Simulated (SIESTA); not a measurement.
# Energy of Cu3Sn along an even scaling of the cell

System: Cu3Sn (4 atoms in the cell).
Method: Kohn-Sham DFT of a periodic cell, PBEsol, PseudoDojo 0.4 standard, converted to PSML, no spin polarisation (SIESTA 5.4.2).

The 7 runs differ only in the geometry, by an even scaling of the cell at fixed fractional positions. The structure derives from a Materials Project entry.

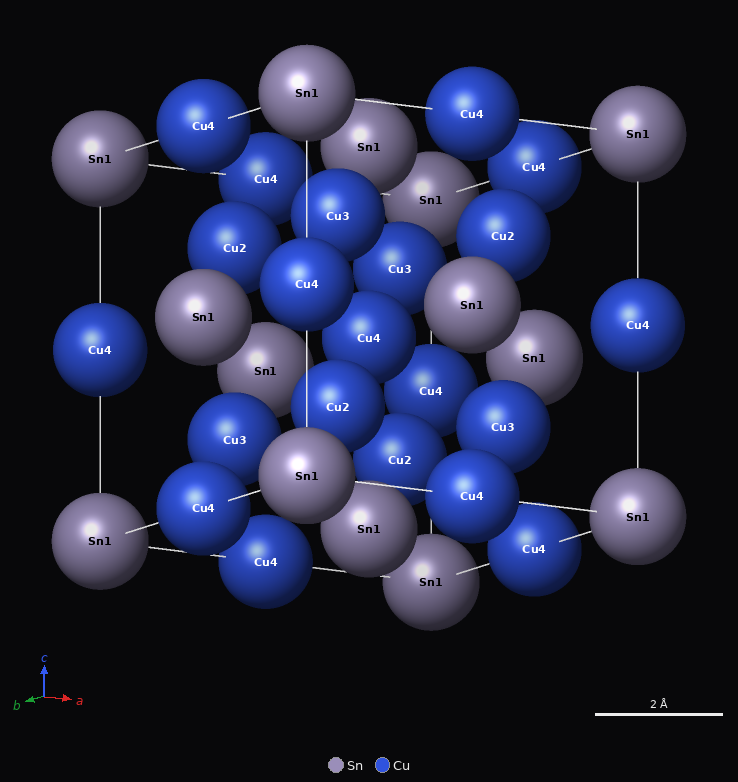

Figure 1. The structure of run 4 (spheres-only view of the cell 4 times as large as that of the calculation, set on its symmetry axes, seen at an oblique angle; atoms are numbered from 1 in the order of the input). An atom can appear more than once, as a periodic image.

**Input of run 4**
```
SystemName                      Cu3Sn
SystemLabel                     Cu3Sn
NumberOfSpecies                 2
NumberOfAtoms                   4
%block ChemicalSpeciesLabel
  1  50 Sn
  2  29 Cu
%endblock ChemicalSpeciesLabel

LatticeConstant                 1.0 Ang
%block LatticeVectors
     0.0000000000     3.0830250000     3.0830250000
     3.0830250000     0.0000000000     3.0830250000
     3.0830250000     3.0830250000     0.0000000000
%endblock LatticeVectors
AtomicCoordinatesFormat         Fractional
%block AtomicCoordinatesAndAtomicSpecies
     0.0000000000     0.0000000000     0.0000000000  1  Sn
     0.2500000000     0.2500000000     0.2500000000  2  Cu
     0.7500000000     0.7500000000     0.7500000000  2  Cu
     0.5000000000     0.5000000000     0.5000000000  2  Cu
%endblock AtomicCoordinatesAndAtomicSpecies

%block kgrid.MonkhorstPack
    8   0   0  0.0
    0   8   0  0.0
    0   0   8  0.0
%endblock kgrid.MonkhorstPack
XC.Functional                   GGA
XC.Authors                      PBEsol
PAO.BasisSize                   DZP
PAO.EnergyShift                 0.003 Ry
Mesh.Cutoff                     800 Ry
OccupationFunction              FD
ElectronicTemperature           0.05 eV
MaxSCFIterations                120
SCF.MustConverge                false
SCF.Mixer.Method                Pulay
SCF.Mixer.Weight                0.25
SCF.Mixer.History               8
SCF.DM.Tolerance                5.0e-05
SCF.H.Tolerance                 1.0e-03 eV
WriteForces                     true
Charge.Mulliken                 end
Charge.Hirshfeld                end
Charge.Voronoi                  end
SaveRho                         true
SaveElectrostaticPotential      true
%block PAO.Basis
  Sn 4
  n=5 0 2
    6.406 0.000
  n=5 1 2
    8.599 0.000
  n=4 2 2
    3.767 0.000
  n=5 2 1
    8.599
  Cu 5
  n=3 0 2
    2.374 0.000
  n=4 0 2
    7.224 0.000
  n=3 1 2
    2.662 0.000
  n=4 1 1
    7.224
  n=3 2 2
    4.908 0.000
%endblock PAO.Basis
```

Command:
```bash
siesta Cu3Sn.fdf > Cu3Sn.out 2>&1
```

Run 3 has the same physical settings and fractional positions; its lattice vectors (Å) are:
```
   0.000000    3.062333    3.062333
   3.062333    0.000000    3.062333
   3.062333    3.062333    0.000000
```

**Results, with one run withheld**

```csv
run,volume per atom (Å³),"free energy per atom, from the lowest run given (meV)",pressure (GPa)
1,13.773,0.23,1.53
2,14.066,0.00,−1.17
3,14.359,?,?
4,14.652,12.96,−5.56
5,14.945,24.81,−7.32
6,15.238,39.67,−8.90
7,15.531,57.23,−10.23
```

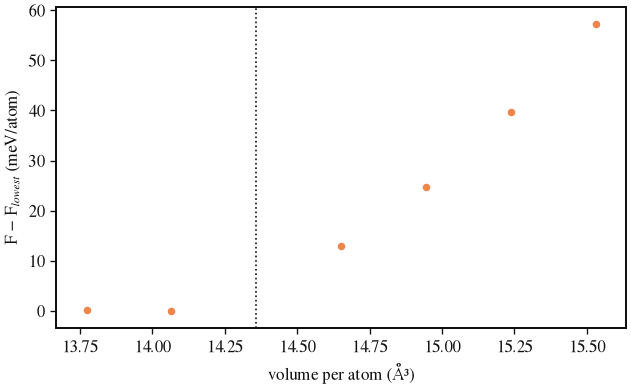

Figure 2. Free energy per atom of the runs given; the dotted line marks run 3.

Fit the runs given and predict run 3.

A cubic polynomial in V^(−2/3) (the Birch–Murnaghan form), fitted to the 6 runs given, misses them by at most 0.05 meV per atom. With x = V^(−2/3) − 0.16680 Å⁻², it reads F = 13.881 − 4763.5 x + 3.8236e+05 x² + 2.0501e+06 x³ (meV per atom). At run 3 it gives 4.47 meV per atom, and the run itself gives 4.58. The slope of the fit gives a pressure −dF/dV of −3.57 GPa there, and the run prints −3.56 GPa. The fit has its minimum at 13.928 Å³ per atom, where V d²F/dV² gives 128 GPa: the bulk modulus at this level, since symmetry fixes the shape and the positions.

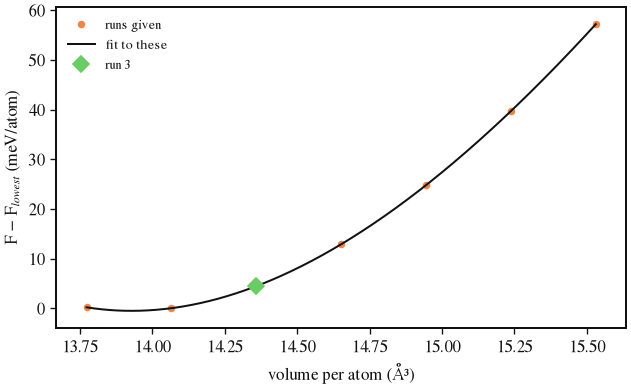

Figure 3. The fit and the withheld run.

**Some lines of the output (run 3)**
```
[...]
outcell: Cell volume (Ang**3)        :     57.4364
stepf: Fermi-Dirac step function
siesta: Etot    =    -17557.069039
siesta: FreeEng =    -17557.085397
        iscf     Eharris(eV)        E_KS(eV)     FreeEng(eV)     dDmax    Ef(eV) dHmax(eV)
siesta: E_KS(eV) =           -17604.1619
siesta: E_KS - E_eggbox =    -17604.1619
siesta: Etot    =    -17604.161947
siesta: FreeEng =    -17604.173449
siesta:         Fermi =      -2.811559
siesta: Cell volume =         57.436400 Ang**3
    Orbital volume contribution        =           3.888447 eV
```

Notes: Points of doubt noted for this run: mulliken charges of long orbitals. With a small basis of atomic orbitals these values can differ much from converged plane-wave results.

Cost: 7 timed runs behind this (PBEsol single point; inputs of 4 atoms) needed 2.1 to 2.4 min of wall time each (median 2.2 min), on one thread of Arm Neoverse V1. The hosts were shared with other jobs.
